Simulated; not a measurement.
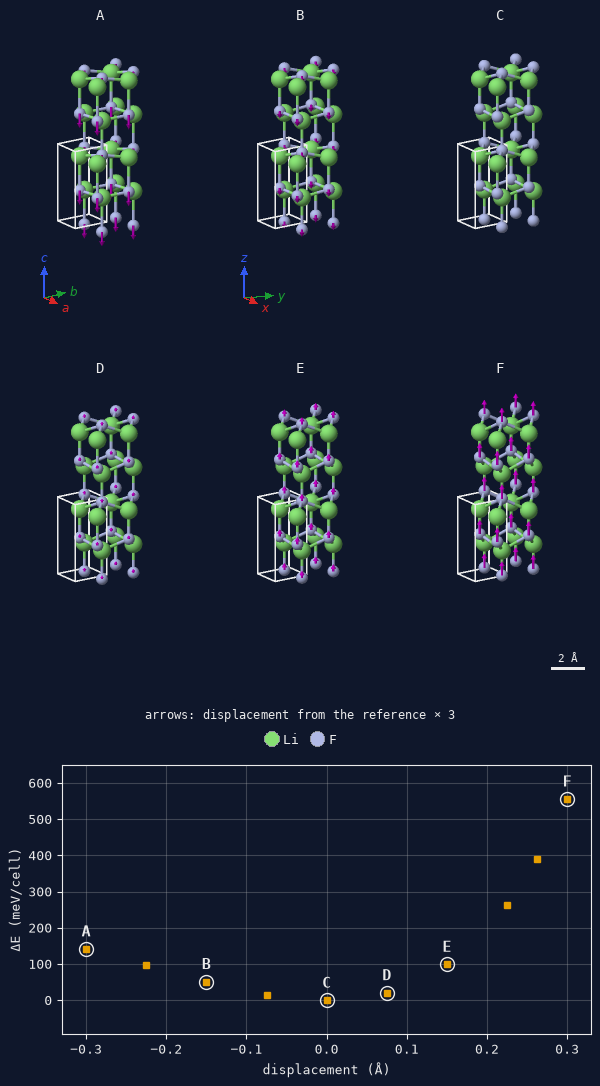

A crystal of LiF (P6_3mc): the whole F sublattice is shifted rigidly, along Cartesian [0 0 1], all else fixed. The lettered frames are marked on the plot. A ball-and-stick model of the cell of the calculation, repeated 2 × 2 × 2 with one cell outlined, seen slightly off an axis. Purple arrows: displacements from the reference.

The calculation used an electronic-structure code, DFT PBEsol, scalar-relativistic, plane waves, PAW. Settings: plane-wave cutoff 420 eV; k-point mesh 9 × 9 × 6; occupations gaussian; smearing width 0.05 eV; no spin polarisation. Energies (free energies at the smearing named) are counted from the cell as listed in its source, which wasn't relaxed.

Question: Describe the profile.

Answer: Of the computed points the lowest is at the displacement 0.00 Å, 0 meV/cell. A fit over the points gives a curvature at zero of about 6.8 eV/Å² per cell. The well is lopsided: at ±0.3000 Å the energy is 3.9 times higher on the positive side. At the highest point the shortest interatomic distance is 1.56 Å, against 1.85 Å in the reference. The distortion keeps the space group P6_3mc.

The computed points:

| displacement (Å) | ΔE (meV/cell) |
| --- | --- |
| −0.3000 | 142 |
| −0.2250 | 97 |
| −0.1500 | 52 |
| −0.0750 | 15 |
| 0.0000 | 0 |
| 0.0750 | 21 |
| 0.1500 | 99 |
| 0.2250 | 264 |
| 0.2625 | 391 |
| 0.3000 | 556 |

Run times: 10 of the runs behind this (PBEsol single point; inputs of 4 atoms) needed 2.8 to 3 s of wall time each (median 2.9 s), on one thread (processor not recorded). The program was a development build.
